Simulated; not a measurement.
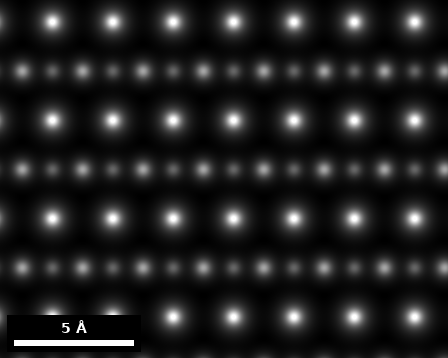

Projected-potential map of a crystal. Computed as the sum of neutral-atom potentials (tabulated electron scattering factors, B = 0.5 Å²) projected along the beam and smoothed by 0.25 Å; brighter is more positive. The display is stretched by a gamma of 0.7; percentages refer to the linear signal.

> Give the net of the columns and its spacings.

The pattern repeats on a rectangular net of 2.5 × 4.1 Å.

> What is the plane group of the image?

p2mm: mirror lines in two perpendicular directions, with twofold points where they cross.

> How many columns does the smallest repeating cell hold, and how many levels of brightness?

3 columns in the primitive cell of 10.3 Å², with 3 levels of brightness (about 100, 50, 25 % of the brightest, counted from the darkest point).

The crystal is GdCu$_{5}$ (P6/mmm, No. 191) seen along [210]. Atomic positions: the input geometry of an electronic-structure calculation (not necessarily at equilibrium).

Timing: the calculation behind this (6 atoms in its input) took 92 s of wall time on 2 threads of Arm Neoverse V1. The command was `dft run input.yaml --threads 2 --pin off --max-ram 5120MiB --backend cpu --events-out ev --progress --plain --runs-dir out`. The host was shared, and the program was a development build.
